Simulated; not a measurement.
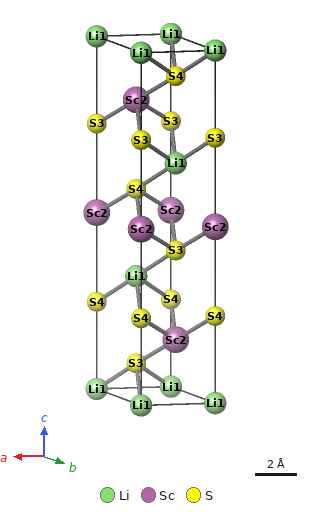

Starting structure of solid LiScS2 (set up in R-3m). A ball-and-stick model of the conventional cell (3 times the calculation's cell), seen from a free direction. Lengths and directions refer to the drawn axes.

Computed with an electronic-structure code, DFT PBE, scalar-relativistic, plane waves, PAW.

Input file:
```yaml
crystal:
  lattice:
    - [1.84544241, 1.06546664, 6.04888582]
    - [-1.84544241, 1.06546664, 6.04888582]
    - [0.0, -2.13093328, 6.04888582]
  atoms:
    - { symbol: Li, position: [0.0, 0.0, 0.0] }
    - { symbol: Sc, position: [0.5, 0.5, 0.5] }
    - { symbol: S, position: [0.75277692, 0.75277692, 0.75277692] }
    - { symbol: S, position: [0.24722308, 0.24722308, 0.24722308] }
basis:
  ecutwfc: 420
kpoints:
  mp_grid: { grid: [9, 9, 9] }
hamiltonian:
  xc: pbe
scf:
  occupations: { method: gaussian, width: 0.02 }
output:
  forces: true
  stress: true
  eigenvalues: true
  write_density: true
  write_potential: true
  elf: true
  volumetric_format: npy
relax:
  adjacent_minimum: "off"
  f_tol: 0.01
  max_steps: 80
  cell: { stress_tol: 0.05 }
```

Launched with:
```bash
dft run input.yaml --threads 1 --pin off --max-ram 2048MiB --backend cpu --events-out ev --progress --plain --runs-dir out
```

Q: Where does the relaxation end?

A: The largest moves relative to the cell, 0.008 Å, are those of S3 and S4. S3 goes along +c. Li and Sc stay in place. The drawn cell changes as follows: a = b 3.691 → 3.694 Å (+0.1 %), c 18.147 → 18.265 Å (+0.7 %); the volume changes by +0.8 %. Among the contacts that change: Li1–S3 2.642 → 2.655 Å. The space group stays R-3m (No. 166). Over 2 accepted moves (3 points after the start) the energy falls by 0.3 meV per atom. The largest force component goes from 0.018 to 0.0069 eV/Å. Pressure: 0.36 GPa at the start and −0.03 GPa at the end. At 1 point the geometry stayed and the basis and grid were re-selected for the new cell (energy shift of less than 0.05 meV per atom at most each time). Cost: 54 s on 1 thread of Arm Neoverse N1 (shared host), peak memory 0.41 GiB.
